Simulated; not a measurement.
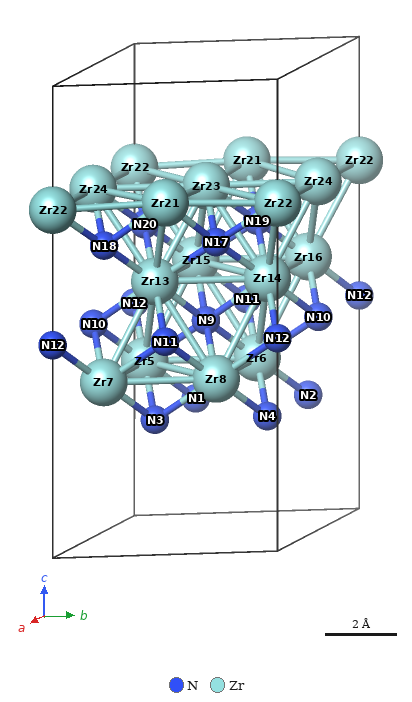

Fig. 1: The structure as given in the input (ball-and-stick view of the cell of the calculation, with the vacuum cut short, seen slightly off an axis; atoms are numbered from 1 in the order of the input). An atom can appear more than once, as a periodic image.

# Single-point calculation of ZrN (part 1 of 2)

The run: single-point calculation of ZrN (slab, 24 atoms in the cell). Method and program: DFT PBE+D3(BJ), scalar-relativistic, plane waves, PAW, no spin polarisation.

The structure derives from an entry of the Crystallography Open Database. It belongs to a series of runs on one base structure; here: the slab at its places in the relaxed adsorbed structure. Figures and captions count atoms from 1; the log counts them from 0 in places.

The input
```yaml
crystal:
  lattice:
    - [6.4475937654, 0.0, 0.0]
    - [-3.2237968827, 5.5837799941, 0.0]
    - [0.0, 0.0, 27.6027478308]
  atoms:
    - { symbol: "N", position: [0.1666666667, 0.3333333333, 0.2898262176] }
    - { symbol: "N", position: [0.1666666667, 0.8333333333, 0.2898262176] }
    - { symbol: "N", position: [0.6666666667, 0.3333333333, 0.2898262176] }
    - { symbol: "N", position: [0.6666666667, 0.8333333333, 0.2898262176] }
    - { symbol: Zr, position: [0.3333333333, 0.1666666667, 0.3375065998] }
    - { symbol: Zr, position: [0.3333333333, 0.6666666667, 0.3375065998] }
    - { symbol: Zr, position: [0.8333333333, 0.1666666667, 0.3375065998] }
    - { symbol: Zr, position: [0.8333333333, 0.6666666667, 0.3375065998] }
    - { symbol: "N", position: [0.5, 0.5, 0.385186982] }
    - { symbol: "N", position: [0.5, 0.0, 0.385186982] }
    - { symbol: "N", position: [0.0, 0.5, 0.385186982] }
    - { symbol: "N", position: [0.0, 0.0, 0.385186982] }
    - { symbol: Zr, position: [0.6672269235, 0.3336854915, 0.4346738485] }
    - { symbol: Zr, position: [0.6668440916, 0.8332675548, 0.4343269931] }
    - { symbol: Zr, position: [0.1662115864, 0.3337662051, 0.434671318] }
    - { symbol: Zr, position: [0.1663614814, 0.8327339609, 0.4346678768] }
    - { symbol: "N", position: [0.8349263544, 0.6660822857, 0.4809096258] }
    - { symbol: "N", position: [0.8338333056, 0.1681807842, 0.4809391855] }
    - { symbol: "N", position: [0.3314469451, 0.6659276225, 0.4809064696] }
    - { symbol: "N", position: [0.3331516116, 0.1661002539, 0.4808990601] }
    - { symbol: Zr, position: [-0.0006208722, 0.4998504493, 0.5306259584] }
    - { symbol: Zr, position: [-0.0013302188, -0.000284509, 0.5267534666] }
    - { symbol: Zr, position: [0.5004625482, 0.5008146725, 0.5264120396] }
    - { symbol: Zr, position: [0.5009199843, -0.0014439096, 0.5270502842] }
basis:
  ecutwfc: 420
kpoints:
  mp_grid: { grid: [4, 4, 1] }
hamiltonian:
  xc: pbe
  dispersion: d3bj
scf:
  occupations: { method: gaussian, width: 0.1 }
output:
  forces: true
  eigenvalues: true
  write_density: true
  volumetric_format: npy
efield:
  axis: 3
  dipole_correction: true
  ramp_width: 0.04
```

Command:
```bash
dft run input.yaml --threads 4 --pin off --max-ram 10240MiB --backend cpu --events-out ev --progress --plain --runs-dir out
```

Log
```
Engine: dft, x86_64-unknown-linux-gnu
Pseudopotentials: kind: paw
Pseudopotential: N, paw, valence charge 5, recommended cutoff 420 eV (normal), N.paw
Pseudopotential: Zr, paw, valence charge 12, recommended cutoff 420 eV (normal), Zr.paw
Functional definition: PBE
  parameter kappa = 0.804
  parameter beta = 0.06672455060314922
  exchange = pbe_x(kappa = kappa, mu = beta*pi^2/3)
  correlation = pbe_c(beta = beta)
Crystal: 24 atoms, lattice volume = 993.753 Å³
Basis set: ecut = 420 eV, 19485 PW (Γ), exchange–correlation on 90×90×384 points (8 copies of the dense FFT grid, shifted against one another)
Bands: 126, of which v1, the nominal top of the filled ones, is band 102 counted from 1 (101 counted from 0)
Symmetry: 1 space group operations
Space group: P1 (ITA 1), of the structure as read, at distance tolerance 1.0e-4 Å
k-points: 10 of 16 (time reversal used)
Non-local potential: N, projectors of the file, l = 0: 2, l = 1: 2, l = 2: 1
Non-local potential: Zr, projectors of the file, l = 0: 3, l = 1: 2, l = 2: 2, l = 3: 2
PAW form: soft (Blöchl's): semilocal exchange-correlation on the pseudo side does not see the compensation charge
PAW one-centre angular grid: N, 110 points (default); XC on 64 Gauss nodes
PAW one-centre angular grid: Zr, 590 points (default); XC on 64 Gauss nodes
Initial density: superposition of atomic densities (neutral atoms: chi_scale 0, normalization atom), corrected by the library's trained network
Initial wavefunctions: pseudopotential atomic-orbital guess
Functional: x = pbe(κ = 0.804, μ = 0.2195149727645171), c = pbe(β = 0.06672455060314922)
SCF iter   1: F=—  HF=-54844.467220 eV  |F-HF|=—  |Δ(HF+E_count)|=         —  Δρ=1.43e-2  dr2=3.47e1  ethr=1.77e-3  p=0.521 e·Å  D=9.48e-2 V/Å  ΔV_dip=-2.62 eV  dr2_dipole=1.37e1  V_vac-E_F(+/−)=5.16/7.78 eV  ⟨swp⟩=7.1  Hψ=5805  notcnv=0  defer=6
efield: sawtooth ramp at fractional position 0.8902 (placed from the atoms, in the widest stretch of the axis that holds none; the zero of the levels goes with the place), width 0.0400; the density the first Hamiltonian is built on has a dipole p = 0.521 e·Å; the dipole correction subtracts the counter field D = 9.48e-2 V/Å, which shifts the + side's vacuum level by -2.62 eV against the − side's; the planar-averaged density in the ramp window peaks in size at 1.8e-6 e/Å³
preconditioner: auto → LDOS  [insulator: Δε(μ)=0.273 eV  Ē_g=7.737 eV  σ=0.100 eV  W_gap=0.52  n_scr=150 (ndim 8)  ℏωp=12.2 eV  f_vac=0.630  D(μ)=8.55/eV (n_scr^D=40)  ε∞_Penn≈3.5  β→1.0]
SCF iter   2: F=—  HF=-54856.351362 eV  |F-HF|=—  |Δ(HF+E_count)|=    1.19e1  Δρ=7.58e-2  dr2=9.54e2  ethr=1.77e-3  p=1.195 e·Å  D=2.18e-1 V/Å  ΔV_dip=-6.01 eV  dr2_dipole=3.40e2  V_vac-E_F(+/−)=2.94/8.95 eV  ⟨swp⟩=3.7  Hψ=2310  notcnv=0  defer=148  recentre
SCF iter   3: F=—  HF=-54843.844266 eV  |F-HF|=—  |Δ(HF+E_count)|=    1.25e1  Δρ=1.03e-2  dr2=2.02e1  ethr=1.77e-3  p=0.614 e·Å  D=1.12e-1 V/Å  ΔV_dip=-3.08 eV  dr2_dipole=7.78e0  V_vac-E_F(+/−)=4.94/8.02 eV  ⟨swp⟩=2.4  Hψ=2233  notcnv=0  defer=10
SCF iter   4: F=—  HF=-54843.428569 eV  |F-HF|=—  |Δ(HF+E_count)|=   4.16e-1  Δρ=6.22e-3  dr2=6.00e0  ethr=1.77e-3  p=0.695 e·Å  D=1.27e-1 V/Å  ΔV_dip=-3.49 eV  dr2_dipole=2.38e0  V_vac-E_F(+/−)=4.71/8.20 eV  ⟨swp⟩=1.1  Hψ=1452  notcnv=0  defer=72
SCF iter   5: F=—  HF=-54843.524264 eV  |F-HF|=—  |Δ(HF+E_count)|=   9.57e-2  Δρ=1.24e-2  dr2=2.90e1  ethr=1.77e-3  p=0.803 e·Å  D=1.46e-1 V/Å  ΔV_dip=-4.04 eV  dr2_dipole=1.09e1  V_vac-E_F(+/−)=4.29/8.33 eV  ⟨swp⟩=2.0  Hψ=1330  notcnv=0  defer=72  recentre
SCF iter   6: F=—  HF=-54843.342788 eV  |F-HF|=—  |Δ(HF+E_count)|=   1.81e-1  Δρ=2.20e-3  dr2=9.07e-1  ethr=1.77e-3  p=0.764 e·Å  D=1.39e-1 V/Å  ΔV_dip=-3.84 eV  dr2_dipole=3.35e-1  V_vac-E_F(+/−)=4.44/8.28 eV  ⟨swp⟩=1.8  Hψ=1664  notcnv=0  defer=108
SCF iter   7: F=—  HF=-54843.330098 eV  |F-HF|=—  |Δ(HF+E_count)|=   1.27e-2  Δρ=4.71e-4  dr2=8.36e-3  ethr=4.44e-4  p=0.753 e·Å  D=1.37e-1 V/Å  ΔV_dip=-3.78 eV  dr2_dipole=5.27e-4  V_vac-E_F(+/−)=4.44/8.23 eV  ⟨swp⟩=2.0  Hψ=1365  notcnv=0  defer=139
SCF iter   8: F=—  HF=-54843.330747 eV  |F-HF|=—  |Δ(HF+E_count)|=   6.49e-4  Δρ=1.24e-3  dr2=2.92e-1  ethr=4.10e-6  p=0.763 e·Å  D=1.39e-1 V/Å  ΔV_dip=-3.84 eV  dr2_dipole=1.07e-1  V_vac-E_F(+/−)=4.40/8.23 eV  ⟨swp⟩=2.6  Hψ=1779  notcnv=0  defer=139
SCF iter   9: F=—  HF=-54843.329589 eV  |F-HF|=—  |Δ(HF+E_count)|=   1.16e-3  Δρ=9.23e-4  dr2=1.63e-1  ethr=4.10e-6  p=0.764 e·Å  D=1.39e-1 V/Å  ΔV_dip=-3.84 eV  dr2_dipole=5.99e-2  V_vac-E_F(+/−)=4.39/8.23 eV  ⟨swp⟩=1.0  Hψ=1097  notcnv=0  defer=139
SCF iter  10: F=—  HF=-54843.328223 eV  |F-HF|=—  |Δ(HF+E_count)|=   1.37e-3  Δρ=1.48e-4  dr2=3.44e-3  ethr=4.10e-6  p=0.763 e·Å  D=1.39e-1 V/Å  ΔV_dip=-3.84 eV  dr2_dipole=1.22e-3  V_vac-E_F(+/−)=4.39/8.23 eV  ⟨swp⟩=1.7  Hψ=1155  notcnv=0  defer=139
SCF iter  11: F=—  HF=-54843.328228 eV  |F-HF|=—  |Δ(HF+E_count)|=   4.99e-6  Δρ=8.06e-5  dr2=1.45e-3  ethr=1.68e-6  p=0.764 e·Å  D=1.39e-1 V/Å  ΔV_dip=-3.84 eV  dr2_dipole=5.40e-4  V_vac-E_F(+/−)=4.39/8.23 eV  ⟨swp⟩=1.1  Hψ=1098  notcnv=0  defer=139
SCF iter  12: F=—  HF=-54843.328225 eV  |F-HF|=—  |Δ(HF+E_count)|=   2.29e-6  Δρ=6.20e-5  dr2=8.31e-4  ethr=7.09e-7  p=0.764 e·Å  D=1.39e-1 V/Å  ΔV_dip=-3.84 eV  dr2_dipole=3.04e-4  V_vac-E_F(+/−)=4.39/8.23 eV  ⟨swp⟩=1.2  Hψ=1099  notcnv=0  defer=139
SCF iter  13: F=—  HF=-54843.328228 eV  |F-HF|=—  |Δ(HF+E_count)|=   2.40e-6  Δρ=1.28e-5  dr2=2.85e-5  ethr=4.07e-7  p=0.764 e·Å  D=1.39e-1 V/Å  ΔV_dip=-3.84 eV  dr2_dipole=1.04e-5  V_vac-E_F(+/−)=4.39/8.23 eV  ⟨swp⟩=1.3  Hψ=1162  notcnv=0  defer=139
SCF iter  14: F=—  HF=-54843.328256 eV  |F-HF|=—  |Δ(HF+E_count)|=   2.81e-5  Δρ=3.11e-6  dr2=6.77e-7  ethr=1.40e-8  p=0.764 e·Å  D=1.39e-1 V/Å  ΔV_dip=-3.84 eV  dr2_dipole=2.26e-7  V_vac-E_F(+/−)=4.39/8.23 eV  ⟨swp⟩=1.6  Hψ=1515  notcnv=0  defer=139
SCF iter  15: F=—  HF=-54843.328256 eV  |F-HF|=—  |Δ(HF+E_count)|=   7.29e-8  Δρ=1.49e-6  dr2=1.14e-7  ethr=3.32e-10  p=0.764 e·Å  D=1.39e-1 V/Å  ΔV_dip=-3.84 eV  dr2_dipole=3.23e-8  V_vac-E_F(+/−)=4.39/8.23 eV  ⟨swp⟩=2.2  Hψ=1479  notcnv=0  defer=139
SCF iter  16: F=-54843.328256 eV  HF=-54843.328256 eV  |F-HF|=2.15e-8  |Δ(HF+E_count)|=   4.86e-8  Δρ=4.68e-7  dr2=6.64e-9  ethr=4.90e-11  p=0.764 e·Å  D=1.39e-1 V/Å  ΔV_dip=-3.84 eV  dr2_dipole=1.29e-9  V_vac-E_F(+/−)=4.39/8.23 eV  ⟨swp⟩=20.6  Hψ=6551  notcnv=0
SCF 1 converged in 16 iterations: F = -54843.328256 eV  dr2 = 6.64e-9
  greatest PAW one-centre occupation: 0.996 electrons in one spin orbital (limit 2), on the Zr atom at site 21 (counted from 0), in its partial waves of l = 0
```

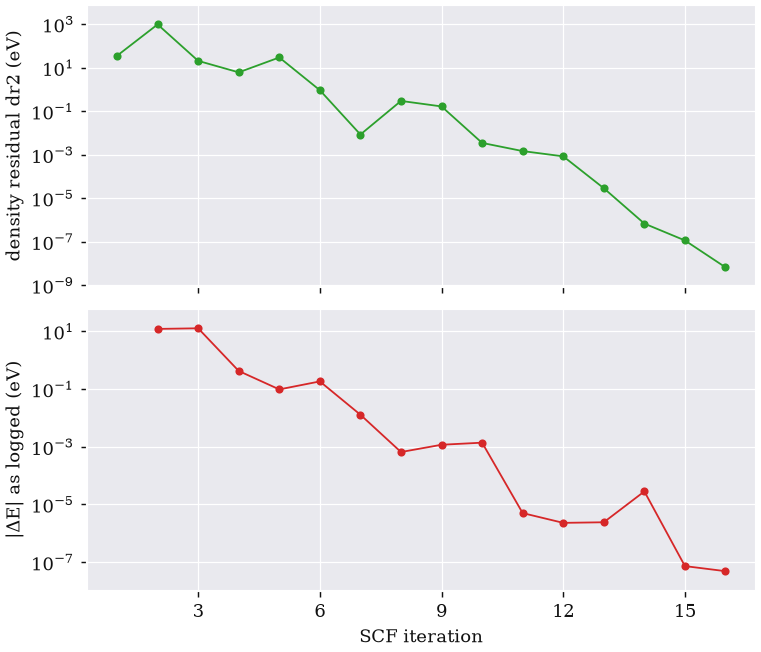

Fig. 2: Convergence of the self-consistent field: density residual dr2 and size of the energy change against the SCF iteration. The residual falls unevenly and jumps up by a factor of two or more 3 times on the way down.

```
SCF converged after 16 iterations
Free energy (F): -54843.328256 eV
Harris-Foulkes:  -54843.328256 eV  (|F-HF|=2.15e-8)
Internal energy: -54843.201471 eV  (E = F + TS)
E sigma→0 (E₀):  -54843.264864 eV
Entropy (-TS):   -0.126785 eV (-5.283 meV/atom)
Fermi energy:    0.448022 eV
Dipole field:    D = 0.139171 V/Å  (p = 0.764305 e·Å, saw-weighted, corrected)
Work function:   Φ+ = 4.3869 eV   Φ− = 8.2285 eV
Levels:          The Fermi level and band energies are counted from a zero that moves with the ramp; work functions are not
--- Per-component energies (eV) ---
  E_band       = -3609.294509
  E_kinetic    = 5564.008197
  E_local      = -253754.284546  (includes V_loc(G=0)·N_el)
  E_nonlocal   = 1487.160734
  E_hartree    = 123749.127489
  E_xc         = -2670.288490
  E_vxc        = -3220.084214  (∫ρ·V_xc dr)
  E_paw        = -36962.790411  (= ΣΔE_a)
  E_vpaw       = -1177.457891  (= ΣTr[D̂ρ^β])
  E_aug_tail   = 0.001376  (compensation charges beyond the density's cutoff)
  E_efield     = 0.053185  (sawtooth field / dipole correction)
  E_vefield    = -6.896370  (∫n·V_field dr)
  E_ewald      = 107751.046270
  E_disp       = -7.235275  (pairwise vdW)
  E_smearing   = -0.126785  (= −TS)
  E_closure    = 0.000000  (closes the sum)
  Σ components = -54843.328256   (vs F -54843.328256, Δ=0.00e0)
--- Forces (eV/Å), atoms counted from 1 ---
  atom   1  N      0.00137503    -0.00120275     4.57326252
  atom   2  N     -0.00030805     0.00095875     4.57145332
  atom   3  N     -0.00127065    -0.00078116     4.57254835
  atom   4  N     -0.00004817    -0.00035870     4.57825688
  atom   5  Zr     0.00056001     0.00075244    -6.02388293
  atom   6  Zr    -0.00512647    -0.00122649    -6.03699038
  atom   7  Zr    -0.00221926     0.00709859    -6.03539535
  atom   8  Zr     0.00665522    -0.00380310    -6.04180994
  atom   9  N     -0.00128290     0.01073794     1.44922201
  atom  10  N      0.01295494    -0.00514832     1.45581880
  atom  11  N     -0.00028926    -0.00291326     1.47845344
  atom  12  N     -0.01176438    -0.00577823     1.45301012
  atom  13  Zr     0.03494039    -0.01570026     0.00247514
  atom  14  Zr    -0.02101346     0.01357611    -0.03742736
  atom  15  Zr    -0.01854493    -0.00014549    -0.00628397
  atom  16  Zr     0.01904484    -0.01462219     0.00861160
  atom  17  N     -0.03980800    -0.01387335     0.07017548
  atom  18  N      0.00768472     0.00794367     0.07409386
  atom  19  N      0.00613739    -0.00280372     0.07615698
  atom  20  N      0.00832319     0.00725869    -0.02450620
  atom  21  Zr     0.03613464    -0.00440413    -0.82212751
  atom  22  Zr     0.05466857    -0.00294610     0.22183429
  atom  23  Zr    -0.00286015    -0.02815771     0.31492937
  atom  24  Zr    -0.08394407     0.05554068     0.12814044
  max |Σ_I F_I| component: 1.90e-5 eV/Å
--- Band table (eV; the first three rows and the last of 10) ---
```

The PBE+D3(BJ) single point behind this (24 atoms in its input) took 21 s on 4 threads of Intel Xeon 6975P-C (Granite Rapids), with a peak memory of 2.8 GiB. The host was shared, and the program was a development build.
